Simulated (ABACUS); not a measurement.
Run report: PbTe, geometry relaxation (part 3 of 3)

PbTe (2 atoms in the cell); Kohn-Sham DFT of a periodic cell, TPSS, SG15 ONCV 1.2 PBE, no spin polarisation (ABACUS 3.10.1); cutoff 1306.15 eV, 4×4×4 k-mesh, fermi-dirac of 0.05 eV. The structure derives from an entry of the Crystallography Open Database.

Geometry of the input (Å; fractional positions):
```
0.0000  3.2310  3.2310
3.2310  0.0000  3.2310
3.2310  3.2310  0.0000
Pb 0.0000  0.0000  0.0000
Te 0.5000  0.5000  0.5000
```

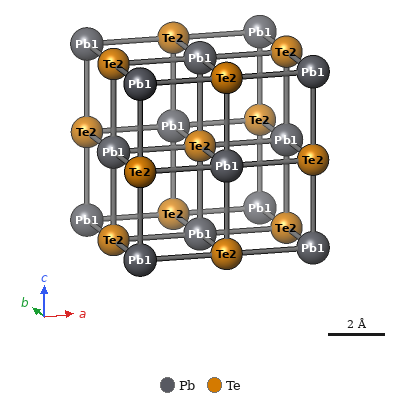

Fig. 1: The structure as given in the input (ball-and-stick view of the cell 4 times as large as that of the calculation, set on its symmetry axes, seen slightly off an axis; atoms are numbered from 1 in the order of the input).

**Summary**

- outcome: converged
- space group (tolerance 0.01 Å): Fm-3m (225)
- electrons treated: 30
- free energy: −3909.1608 eV
- Fermi energy: 9.545 eV
- gap on the k-point mesh: 0.89 eV
- pressure: 0.00 GPa
- final volume: 69.54 Å³
- largest force (length of the vector) at the end: under 0.001 eV/Å
- final cell: a = 4.616 Å, b = 4.616 Å, c = 4.616 Å, α = 60.00°, β = 60.00°, γ = 60.00°
- wall time: 73 s (CPU time 4.8 min)
- peak memory: 0.64 GiB

**Remarks**

Spin–orbit coupling is left out, which matters for Pb.

Hardware used: 4 MPI ranks of Intel Xeon Platinum 8259CL (Skylake/Cascade Lake). The host was shared with other jobs.
